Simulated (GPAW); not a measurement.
This input was run:

```python
import numpy as np
from ase import Atoms
from ase.dft.bandgap import bandgap
from ase.io import write
from ase.units import GPa
from gpaw import GPAW, PW, setup_paths
from gpaw.spinorbit import soc_eigenstates

setup_paths.insert(0, '.')

atoms = Atoms(['Se', 'Mn'],
              cell=[[0.0, 2.91, 2.91],
                    [2.91, 0.0, 2.91],
                    [2.91, 2.91, 0.0]],
              scaled_positions=[[0.75, 0.75, 0.75],
                                [0.0, 0.0, 0.0]],
              pbc=True)
atoms.set_initial_magnetic_moments([0.0, 4.0])

calc = GPAW(mode=PW(600),
            xc='PBEsol',
            kpts={'size': (8, 8, 8), 'gamma': True},
            occupations={'name': 'fermi-dirac', 'width': 0.05},
            nbands=21,
            convergence={'density': 1e-05, 'energy': 1e-05},
            maxiter=150,
            txt='gpaw.txt')
atoms.calc = calc
energy = atoms.get_potential_energy()
forces = atoms.get_forces()
stress = atoms.get_stress()
calc.write('gs.gpw')
write('result.traj', atoms)
print(f'Energy: {energy:.6f} eV')
print('Forces (eV/A):')
print(forces.round(4))
print('Stress (GPa):', (stress / GPa).round(3))
print('Moments:', calc.get_magnetic_moments().round(3))
print('Fermi level:', round(calc.get_fermi_level(), 4), 'eV')
print(f'Gap: {bandgap(calc)[0]:.4f} eV, direct: {bandgap(calc, direct=True)[0]:.4f} eV')

path = atoms.cell.bandpath('GXWKGLUWLK,UX', npoints=80, eps=1e-4)
bs_calc = calc.fixed_density(kpts=path, symmetry='off', nbands=33,
                             convergence={'bands': 'CBM+6.0', 'eigenstates': 1e-6}, txt='bands.txt')
bs = bs_calc.band_structure()
bs.write('bs.json')
print(f'Gap on the path: {bandgap(bs_calc)[0]:.4f} eV')

soc = soc_eigenstates(bs_calc, theta=90, phi=0)
np.savetxt('soc_bands.dat', soc.eigenvalues(), fmt='%.4f')
mesh = soc_eigenstates('gs.gpw', theta=90, phi=0)
np.savetxt('soc_mesh.dat', mesh.eigenvalues(), fmt='%.4f')
print('Fermi level with spin-orbit coupling:', round(mesh.fermi_level, 4), 'eV')
```

System: zincblende MnSe, space group F-43m (No. 216), 2 atoms in the primitive cell.

Computed with GPAW 26.7.0: PBEsol, PAW data sets generated in the run's folder for this functional, collinear spin, ferromagnetic start, spin-orbit coupling, 8×8×8 k mesh, 600 eV cutoff, Fermi-Dirac smearing of 0.05 eV.

What will the band structure look like? The path is Γ–X–W–K–Γ–L–U–W–L–K|U–X.

A metal: bands cross the Fermi level along this path. The last band that the electron count would fill rises to 0.49 eV above the Fermi level at Γ, leaving holes there, and the next band dips to 0.03 eV below it at X, holding electrons: an overlap of 0.53 eV. At K the nearest levels lie 1.63 eV below and 0.07 eV above the Fermi level.

Spin-orbit coupling was added after a scalar SCF, so levels and gaps hold it while energy, forces, pressure and moments don't. This program's spin-orbit splittings come out too wide for heavy elements. The magnetic state is the one that this start led to; another may lie lower. The run is magnetic, so time reversal doesn't pair the spinor levels. Semilocal functionals can close the gap of such a compound with an open d shell, so a metal here doesn't prove that the real material is one. Bands are joined in order of energy, so crossings between the computed points show as kinks or gaps.

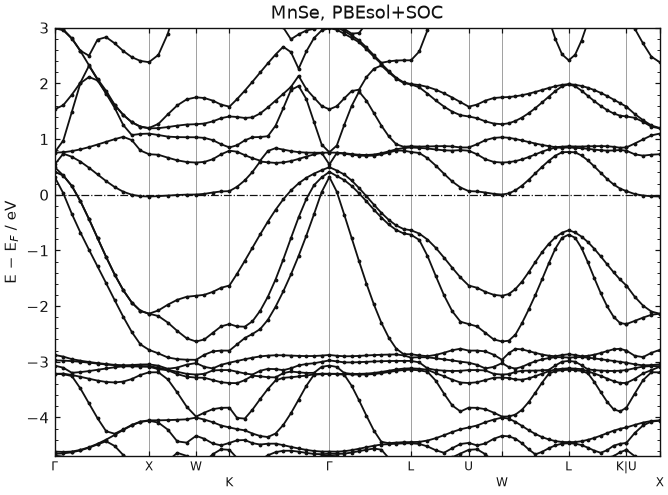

Band structure. Energies are counted from the Fermi level.

The PBEsol band structure behind this (2 atoms in its input) needed 1.8 min of wall time on one thread of Arm Neoverse V2. The host was shared with other jobs, which can slow a run.
